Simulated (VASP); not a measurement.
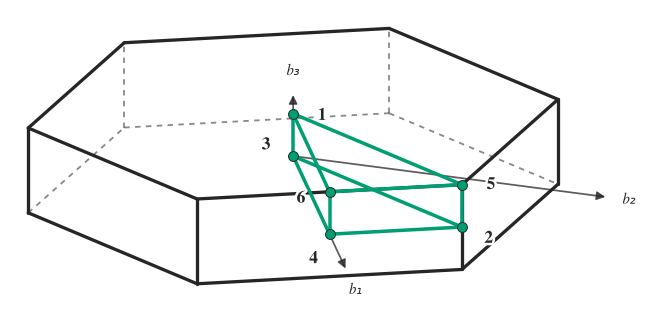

The first Brillouin zone of a primitive hexagonal lattice (hP; extended symbol hP2) is drawn with its special points numbered. Crystal: InSe, a cell listed in the Materials Project, as set up for an electronic-structure calculation. The drawing is computed from the coordinates (standard cell, symmetry found to 0.002 Å).

a = 4.047 Å, b = 4.047 Å, c = 18.052 Å, α = 90.00°, β = 90.00°, γ = 120.00°.

Labels and path follow the convention of Hinuma et al. (2017), as computed by seekpath; the arrows show the directions of the reciprocal primitive vectors b₁, b₂, b₃, in which coordinates are given.

Q: Give the label and coordinates of each numbered point.

A:
```json
{"no.": "1", "label": "A", "coordinates": "(0, 0, 1/2)"}
{"no.": "2", "label": "K", "coordinates": "(1/3, 1/3, 0)"}
{"no.": "3", "label": "Γ", "coordinates": "(0, 0, 0)"}
{"no.": "4", "label": "M", "coordinates": "(1/2, 0, 0)"}
{"no.": "5", "label": "H", "coordinates": "(1/3, 1/3, 1/2)"}
{"no.": "6", "label": "L", "coordinates": "(1/2, 0, 1/2)"}
```

The PBE single point behind this (8 atoms in its input) took 3.9 min (wall time) on one MPI rank of Intel Xeon 6975P-C (Granite Rapids). Command: `mpirun -np 1 vasp_std > vasp.out`. The host was shared, so the time is rough.
